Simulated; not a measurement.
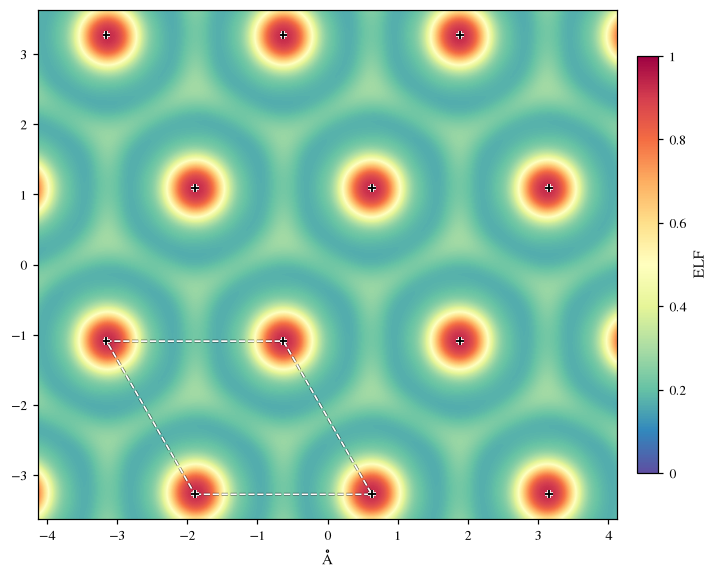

The electron localisation function on a plane through atoms (crosses mark nuclei in the plane).

Level of theory: DFT PBEsol, scalar-relativistic, plane waves, PAW.

Candidates:
A. Sn, a = 5.30 Å, b = 3.74 Å, c = 5.30 Å, α = 90.00°, β = 90.00°, γ = 90.00°. Space group Cmcm; a cell that goes back to a database of computed crystals (as listed there, or changed since), not necessarily the ambient phase; not relaxed (largest force 0.4 eV/Å).
B. Cu, a = 2.52 Å, b = 4.12 Å, c = 2.52 Å, α = 90.00°, β = 120.00°, γ = 90.00°. Space group P2₁/m; a cell that goes back to a database of computed crystals (as listed there, or changed since), not necessarily the ambient phase; not relaxed (largest force 0.5 eV/Å); computed without spin polarisation.
C. Si₂Mo, a = 4.73 Å, b = 7.65 Å, c = 6.57 Å, α = 90.00°, β = 90.00°, γ = 90.00°. Space group C222; a structure from a database of computed crystals, not necessarily the ambient phase; changed on purpose from its base cell (strain +0.0350 x Voigt [1, -1, 0, 0, 0, 0], atoms carried along); computed without spin polarisation.

**Which system is this?**

Candidate B: Cu on the (010) plane of the conventional cell, which holds Cu. Cu–Cu (2.52 Å): the ELF is about 0.25 at the midpoint: no shared electron pair shows on this line.

Timing: 3 timed runs behind this (PBEsol single point; inputs of 2 to 9 atoms) took 53 s to 2 min of wall time each, on 2 threads of Intel Xeon at 2.5 GHz (Skylake/Cascade Lake). Launch command: `dft run input.yaml --threads 2 --pin off --max-ram 5120MiB --backend cpu --events-out ev --progress --plain --runs-dir out`. The hosts were shared with other jobs. The program was a development build.
